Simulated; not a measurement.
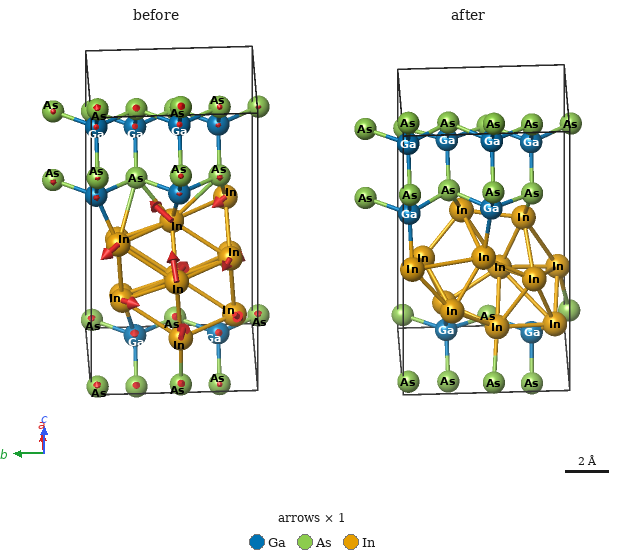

The structure of an interface cell of composition In3Ga2As2 before (left) and after (right) a relaxation, at one scale. The red arrows give the displacements (the part carried along by the change of the cell is left out), at their true length.

A ball-and-stick model of the cell of the calculation (origin shifted), seen from a free direction.

Case: film shifted by (0, 0) in the plane.

Level of theory: DFT LDA, scalar-relativistic, plane waves, PAW. (plane-wave cutoff 420 eV; k-point mesh 6 × 5 × 2; occupations gaussian; smearing width 0.1 eV; no spin polarisation; cell relaxed at fixed a, b, gamma, alpha, beta; force threshold 0.02 eV/Å; at most 70 steps)

> Describe what moved and what it gained.

The run was cut off at its time limit before it had confirmed the relaxation, so the last structure need not be the relaxed one. Over 24 accepted moves (25 points after the start) the energy falls by 2.269 eV per cell of the calculation. The largest force component goes from 0.71 to 0.03 eV/Å. The pressure goes from −1.14 to 0.16 GPa. The line search rejected the trial step at point 14 of the run, counted from 0. The largest move relative to the cell is that of an In atom, 1.76 Å roughly along [2 1 0]. By element the largest moves are In 1.76 Å, Ga 0.41 Å, As 0.33 Å. Cell: a unchanged at 5.603 Å, b unchanged at 7.924 Å, c 16.006 → 14.944 Å (−6.6 %). Volume −6.6 %. Some distances before and after: In–In 5.621 → 3.609 Å, In–In 5.526 → 3.556 Å, In–In 3.323 → 5.244 Å, In–In 3.235 → 5.034 Å. New bonds form: Ga–In (4.36 → 2.78 Å). Among the angles between lasting bonds that change: In–In–In 180.0° → 95.9°, In–In–In 180.0° → 103.2°, In–In–In 91.3° → 153.3°. The run took 85 min on 8 threads of AMD EPYC (Zen 3) (shared host), peak memory 7.8 GiB.
